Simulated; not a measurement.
**Single-point calculation of InSe**

- system: InSe (P2₁/m, 8 atoms in the cell)
- method: DFT PBEsol, scalar-relativistic, plane waves, PAW, no spin polarisation

The structure derives from an entry of the Crystallography Open Database. It belongs to a series of runs on one base structure; here: mode 4 (13.3 1/cm) frozen in, largest displacement +0.300 A. Figures and captions count atoms from 1; the log counts them from 0 in places.

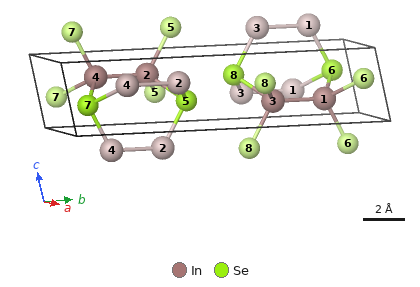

The structure as given in the input (ball-and-stick view of the cell of the calculation, set on other vectors, seen slightly off an axis; neighbours outside the cell are drawn fainter; atoms are numbered from 1 in the order of the input).

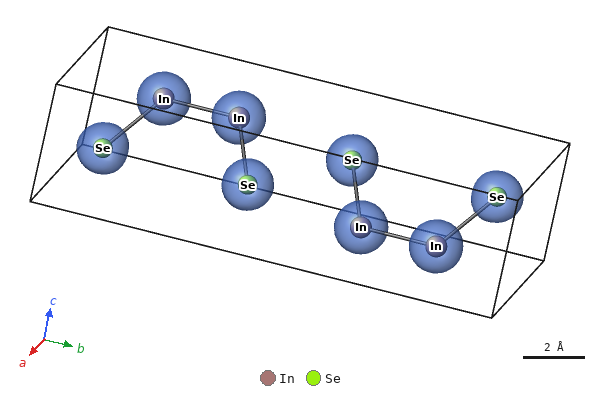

Isosurface of the valence pseudo-density at 0.8 e/Å³ (blue), seen at an oblique angle. Sticks mark near contacts. The outline is the cell set on symmetry axes. At this value the density breaks into separate islands; it holds about 70 % of the electrons treated as valence (semicore included). It is pinched off along the In–Se (2.64 Å) and In–In (2.78 Å) contacts. On the grid the lowest density along these lines, outside the cores, is 0.4 e/Å³ (In–Se, 2.64 Å) and 0.34 e/Å³ (In–In, 2.78 Å). The fields are those of the smooth PAW valence density.

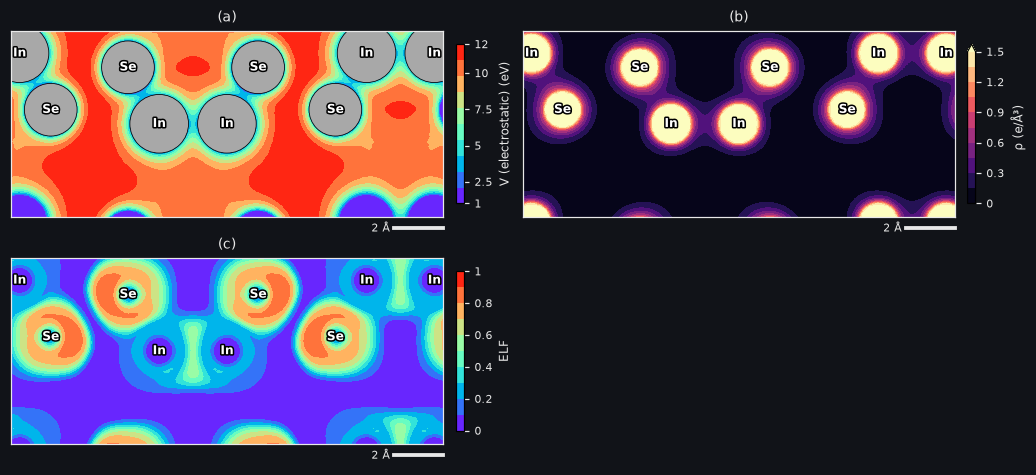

(a) electrostatic potential (local pseudopotential plus Hartree) felt by an electron; (b) valence charge density (pseudo); (c) electron localisation function on the (101) plane of the conventional cell. Grey discs, where drawn, cover atomic cores. The section cuts through In and Se sites. In–Se (2.65 Å): the density is about 0.4 e/Å³ at the midpoint; the ELF is about 0.50 at the midpoint. In–In (2.78 Å): the density is about 0.34 e/Å³ at the midpoint; the ELF is about 0.55 at the midpoint. Away from the nuclei the density in this plane falls to 0.006 e/Å³ at its lowest. Outside the cores the potential energy rises away from the atoms and is highest about 2.6 Å from the nearest atoms; outside the discs it spans about 11 eV, and its zero is arbitrary.

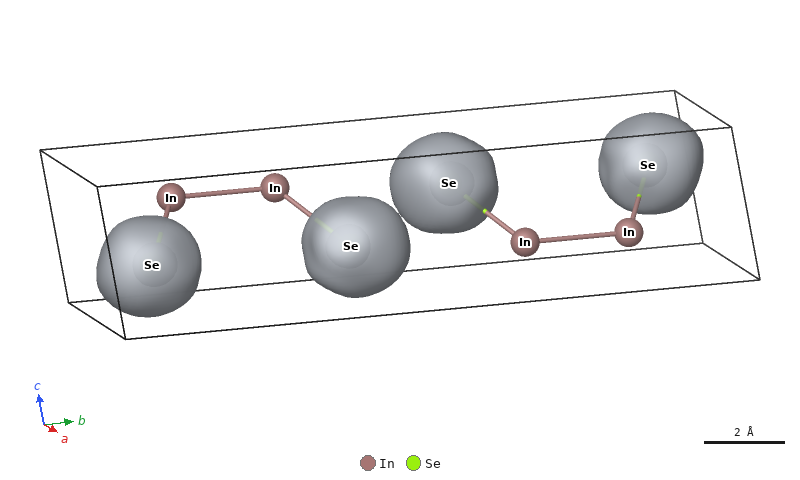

Isosurface of the electron localisation function at 0.65 (grey), seen slightly off an axis. Core shells and regions of very low density are left out. Sticks mark near contacts. The outline is the cell set on symmetry axes. Profiles from the grid: In–Se (2.64 Å): the ELF is about 0.50 at the midpoint. In–In (2.78 Å): the ELF is about 0.55 at the midpoint.

These pictures come from the run below.

**Input**
```yaml
crystal:
  lattice:
    - [4.0058502099, 0.0, 0.0]
    - [-2.002925105, 3.4691680455, 0.0]
    - [0.0, 0.0, 17.0021652134]
  atoms:
    - { symbol: In, position: [0.4168627975, 0.7278144784, 0.1683452211] }
    - { symbol: In, position: [0.5831372025, 0.2721855216, 0.6683452211] }
    - { symbol: In, position: [0.4168627975, 0.7278144784, 0.3316547789] }
    - { symbol: In, position: [0.5831372025, 0.2721855216, 0.8316547789] }
    - { symbol: Se, position: [0.2505751447, 0.6060834679, 0.5931283701] }
    - { symbol: Se, position: [0.7494248553, 0.3939165321, 0.0931283701] }
    - { symbol: Se, position: [0.2505751447, 0.6060834679, 0.9068716299] }
    - { symbol: Se, position: [0.7494248553, 0.3939165321, 0.4068716299] }
basis:
  ecutwfc: 420
kpoints:
  mp_grid: { grid: [12, 12, 2] }
hamiltonian:
  xc: pbesol
scf:
  occupations: { method: gaussian, width: 0.05 }
output:
  forces: true
  stress: true
  eigenvalues: true
  write_density: true
  write_potential: true
  elf: true
  volumetric_format: npy
```

Launch command:
```bash
dft run input.yaml --threads 2 --pin off --max-ram 5120MiB --backend cpu --events-out ev --progress --plain --runs-dir out
```

**Output**
```
Engine: dft, x86_64-unknown-linux-gnu
Pseudopotentials: kind: paw
Pseudopotential: In, paw, valence charge 13, recommended cutoff 420 eV (normal), In.paw
Pseudopotential: Se, paw, valence charge 16, recommended cutoff 420 eV (normal), Se.paw
Functional definition: PBEsol
  exchange = pbesol_x
  correlation = pbesol_c
Crystal: 8 atoms, lattice volume = 236.279 Å³
Basis set: ecut = 420 eV, 4641 PW (Γ), exchange–correlation on 54×54×240 points (8 copies of the dense FFT grid, shifted against one another)
Bands: 70, of which v1, the nominal top of the filled ones, is band 58 counted from 1 (57 counted from 0)
Symmetry: 4 space group operations
Space group: P21/m (ITA 11), of the structure as read, at distance tolerance 6.2e-5 Å
k-points: 148 of 288
Non-local potential: In, projectors of the file, l = 0: 2, l = 1: 2, l = 2: 2, l = 3: 2
Non-local potential: Se, projectors of the file, l = 0: 2, l = 1: 2, l = 2: 3, l = 3: 1
PAW form: soft (Blöchl's): semilocal exchange-correlation on the pseudo side does not see the compensation charge
PAW frozen core: In, regenerated for the run's functional, and the local potential with it (the file was generated under x = pbe(κ = 0.804, μ = 0.2195149727645171), c = pbe(β = 0.06672455060314922))
PAW frozen core: Se, regenerated for the run's functional, and the local potential with it (the file was generated under x = pbe(κ = 0.804, μ = 0.2195149727645171), c = pbe(β = 0.06672455060314922))
PAW one-centre angular grid: In, 590 points (default); XC on 64 Gauss nodes
PAW one-centre angular grid: Se, 590 points (default); XC on 64 Gauss nodes
Initial density: superposition of atomic densities (neutral atoms: chi_scale 0, normalization atom), corrected by the library's trained network
Initial wavefunctions: pseudopotential atomic-orbital guess
Functional: x = pbesol(κ = 0.804, μ = 0.12345679012345678), c = pbesol(β = 0.046)
SCF iter   1: F=—  HF=-43802.312634 eV  |F-HF|=—  |Δ(HF+E_count)|=         —  Δρ=4.26e-3  dr2=8.67e-2  ethr=1.77e-3  ⟨swp⟩=6.1  Hψ=41069  notcnv=0  defer=11
preconditioner: auto → Resta (q_TF=auto, 2.423 Å⁻¹)  ε∞=3.3  [insulator: Δε(μ)=0.363 eV  Ē_g=13.856 eV  σ=0.050 eV  W_gap=1.00  n_scr=66 (ndim 8)  ℏωp=21.1 eV  f_vac=0.100  D(μ)=0.00/eV (n_scr^D=0)  ε∞_Penn≈3.3]
SCF iter   2: F=—  HF=-43802.292414 eV  |F-HF|=—  |Δ(HF+E_count)|=   2.02e-2  Δρ=1.44e-3  dr2=5.37e-3  ethr=7.47e-5  ⟨swp⟩=2.6  Hψ=16351  notcnv=0  defer=1129
SCF iter   3: F=—  HF=-43802.291679 eV  |F-HF|=—  |Δ(HF+E_count)|=   7.35e-4  Δρ=6.39e-4  dr2=1.20e-3  ethr=4.63e-6  ⟨swp⟩=2.1  Hψ=14739  notcnv=0  defer=1129
SCF iter   4: F=—  HF=-43802.291782 eV  |F-HF|=—  |Δ(HF+E_count)|=   1.03e-4  Δρ=1.85e-4  dr2=1.03e-4  ethr=1.03e-6  ⟨swp⟩=2.0  Hψ=11712  notcnv=0  defer=1129
SCF iter   5: F=—  HF=-43802.291839 eV  |F-HF|=—  |Δ(HF+E_count)|=   5.67e-5  Δρ=4.34e-5  dr2=5.57e-6  ethr=8.86e-8  ⟨swp⟩=2.0  Hψ=17815  notcnv=0  defer=1129
SCF iter   6: F=—  HF=-43802.291873 eV  |F-HF|=—  |Δ(HF+E_count)|=   3.48e-5  Δρ=1.48e-5  dr2=6.49e-7  ethr=4.80e-9  ⟨swp⟩=2.0  Hψ=17815  notcnv=0  defer=1129
SCF iter   7: F=-43802.291874 eV  HF=-43802.291874 eV  |F-HF|=1.15e-7  |Δ(HF+E_count)|=   6.69e-7  Δρ=4.68e-6  dr2=6.20e-8  ethr=8.62e-11  ⟨swp⟩=13.7  Hψ=88761  notcnv=0
SCF 1 converged in 7 iterations: F = -43802.291874 eV  dr2 = 6.20e-8
  greatest PAW one-centre occupation: 1.000 electrons in one spin orbital (limit 2), on the Se atom at site 7 (counted from 0), in its partial waves of l = 2
SCF converged after 7 iterations
Free energy (F): -43802.291874 eV
Harris-Foulkes:  -43802.291874 eV  (|F-HF|=1.15e-7)
Internal energy: -43802.291874 eV  (E = F + TS)
E sigma→0 (E₀):  -43802.291874 eV
Fermi energy:    7.194484 eV
--- Per-component energies (eV) ---
  E_band       = -1856.034363
  E_kinetic    = 1446.384636
  E_local      = -15954.134446  (includes V_loc(G=0)·N_el)
  E_nonlocal   = -896.907405
  E_hartree    = 7339.820532
  E_xc         = -1265.867724
  E_vxc        = -790.068257  (∫ρ·V_xc dr)
  E_paw        = -23808.153388  (= ΣΔE_a)
  E_vpaw       = -340.959569  (= ΣTr[D̂ρ^β])
  E_aug_tail   = -0.002306  (compensation charges beyond the density's cutoff)
  E_ewald      = -10668.409186
  E_core_change = 4.977412  (= ΣΔE_core)
  E_smearing   = -0.000000  (= −TS)
  E_closure    = 0.000000  (closes the sum)
  Σ components = -43802.291874   (vs F -43802.291874, Δ=0.00e0)
--- Forces (eV/Å), atoms counted from 1 ---
  atom   1  In    -0.01378124    -0.01520273     0.01292053
  atom   2  In     0.01378124     0.01520273     0.01292053
  atom   3  In    -0.01378124    -0.01520273    -0.01292053
  atom   4  In     0.01378124     0.01520273    -0.01292053
  atom   5  Se     0.03054633     0.00906560     0.02467788
  atom   6  Se    -0.03054633    -0.00906560     0.02467788
  atom   7  Se     0.03054633     0.00906560    -0.02467788
  atom   8  Se    -0.03054633    -0.00906560    -0.02467788
  max |Σ_I F_I| component: 3.47e-18 eV/Å
--- Stress (GPa, compression-positive) ---
        0.082095       0.052659       0.000000
        0.052659      -0.034894       0.000000
        0.000000       0.000000       0.227259
  P = ⅓ Tr σ = 0.0915 GPa (0.915 kbar)
--- Band table (eV; the first three rows and the last of 148) ---
  k-point 0: bands = ["-40.4936", "-40.4936", "-40.4936", "-40.4936", "-40.4932", "-40.4932", "-40.4932", "-40.4932", "-40.4667", "-40.4667", "-40.4663", "-40.4663", "-40.4662", "-40.4662", "-40.4662", "-40.4662", "-40.4562", "-40.4562", "-40.4561", "-40.4561", "-7.7439", "-7.7438", "-7.5455", "-7.5453", "-7.5450", "-7.5447", "-7.4555", "-7.4555", "-7.4551", "-7.4550", "-7.4458", "-7.4458", "-7.4453", "-7.4452", "-7.2625", "-7.2624", "-7.2614", "-7.2612", "-7.2608", "-7.2519", "-6.5210", "-6.3667", "-6.2895", "-6.1281", "0.6319", "0.9601", "2.6869", "3.5663", "5.4347", "5.6667", "5.7153", "5.7338", "5.7462", "5.8120", "5.8230", "5.8404", "5.9308", "7.0058", "7.3832", "8.6235", "9.0249", "9.0794", "11.2259", "11.2683", "11.3065", "11.3710", "12.2782", "12.4598", "12.4965", "12.6094"]
  k-point 1: bands = ["-40.4936", "-40.4936", "-40.4936", "-40.4936", "-40.4932", "-40.4932", "-40.4932", "-40.4932", "-40.4667", "-40.4667", "-40.4663", "-40.4663", "-40.4662", "-40.4662", "-40.4662", "-40.4662", "-40.4562", "-40.4562", "-40.4561", "-40.4561", "-7.7439", "-7.7439", "-7.5454", "-7.5454", "-7.5448", "-7.5448", "-7.4555", "-7.4555", "-7.4550", "-7.4550", "-7.4458", "-7.4458", "-7.4453", "-7.4453", "-7.2624", "-7.2624", "-7.2613", "-7.2613", "-7.2565", "-7.2565", "-6.4674", "-6.4674", "-6.1853", "-6.1853", "0.7767", "0.7767", "3.0952", "3.0952", "5.6686", "5.6686", "5.7392", "5.7392", "5.8165", "5.8165", "5.8740", "5.8740", "6.1154", "6.1154", "8.1718", "8.1718", "9.0706", "9.0706", "11.2860", "11.2860", "11.2931", "11.2931", "12.4807", "12.4807", "12.5528", "12.5528"]
  k-point 2: bands = ["-40.4936", "-40.4936", "-40.4936", "-40.4936", "-40.4932", "-40.4932", "-40.4932", "-40.4932", "-40.4667", "-40.4667", "-40.4663", "-40.4663", "-40.4662", "-40.4662", "-40.4662", "-40.4662", "-40.4562", "-40.4562", "-40.4561", "-40.4561", "-7.7440", "-7.7437", "-7.5757", "-7.5716", "-7.5440", "-7.5438", "-7.4938", "-7.4883", "-7.4500", "-7.4498", "-7.4474", "-7.4474", "-7.4421", "-7.4420", "-7.2926", "-7.2881", "-7.2628", "-7.2627", "-7.2151", "-7.2138", "-6.4404", "-6.2933", "-6.2147", "-6.0591", "0.6793", "0.9884", "2.7121", "3.4720", "5.0878", "5.2720", "5.3406", "5.5498", "5.5632", "5.6492", "5.7362", "5.7932", "5.8436", "6.9684", "7.8853", "8.8731", "9.4087", "9.4659", "10.8184", "10.9987", "11.3419", "11.3906", "12.0357", "12.3561", "12.4178", "12.6349"]
  k-point 147: bands = ["-40.4936", "-40.4936", "-40.4935", "-40.4935", "-40.4930", "-40.4930", "-40.4930", "-40.4930", "-40.4666", "-40.4666", "-40.4664", "-40.4664", "-40.4663", "-40.4663", "-40.4662", "-40.4662", "-40.4560", "-40.4560", "-40.4559", "-40.4559", "-7.8790", "-7.8790", "-7.7721", "-7.7721", "-7.6795", "-7.6795", "-7.5437", "-7.5437", "-7.4754", "-7.4754", "-7.3794", "-7.3794", "-7.3738", "-7.3738", "-7.3319", "-7.3319", "-7.2690", "-7.2690", "-7.0928", "-7.0928", "-5.2509", "-5.2509", "-5.0888", "-5.0888", "0.5764", "0.5764", "1.3300", "1.3300", "3.5243", "3.5243", "4.5768", "4.5768", "4.7633", "4.7633", "4.8949", "4.8949", "5.2449", "5.2449", "8.4750", "8.4750", "8.5457", "8.5457", "10.5010", "10.5010", "10.7653", "10.7653", "11.5003", "11.5003", "13.5520", "13.5520"]
```

**Results in brief**

```tsv
quantity	value
outcome	converged
space group (tolerance 0.01 Å)	P2₁/m (11)
electrons treated	116
free energy	−43802.2919 eV
Fermi energy	7.194 eV
gap on the k-point mesh	0.38 eV
pressure	0.09 GPa
largest force (length of the vector)	0.040 eV/Å
hardware	2 threads of Intel Xeon @ 2.90GHz (Ice Lake), 32 GiB of memory available, shared host
wall time	57 s (CPU time 1.9 min)
peak memory	1.7 GiB
```
